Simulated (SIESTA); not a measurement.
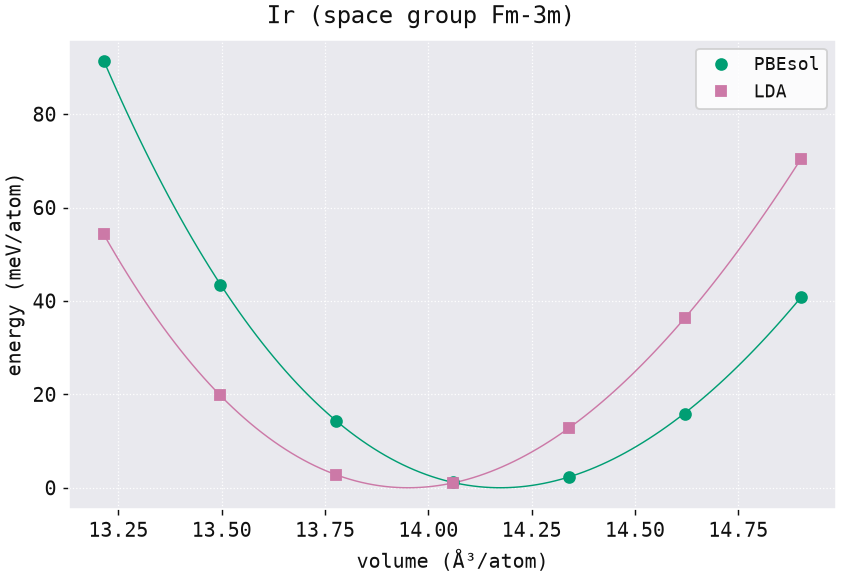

The plot gives the computed energy against volume, with one curve for each functional, for Ir (space group Fm-3m).

Method: DFT in numerical atomic orbitals with pseudopotentials, no spin polarisation; energies at scaled volumes of the given cell, shape and fractions fixed, counted from the fit's minimum, third-order Birch-Murnaghan fit (SIESTA 5.4.2). All runs: no spin polarisation.

- k mesh: 12×12×12
- occupations: Fermi–Dirac
- smearing width: 0.05 eV
- potentials: PseudoDojo 0.4 standard, converted to PSML, two zetas on semicore shells

Question: Order the curves by fitted equilibrium volume, smallest first.

Answer: LDA 13.951, PBEsol 14.174 Å³/atom.

Question: Order the curves by fitted bulk modulus, smallest first.

Answer: PBEsol 388.8, LDA 399.5 GPa.

Caveats: mulliken charges mean little with such far-reaching orbitals; potentials made for another functional (PBEsol); short basis over semicore shells; valence orbitals made in semicore potential.

Wall time of the runs: LDA single point (7 runs), 18 to 25 s each; PBEsol single point (7 runs), 23 to 26 s each; LDA equation of state, 2.5 min; PBEsol equation of state, 2.9 min. They ran on one thread of Intel Xeon 6975P-C (Granite Rapids). This isn't a like-for-like benchmark. The hosts were shared, so the times are rough.
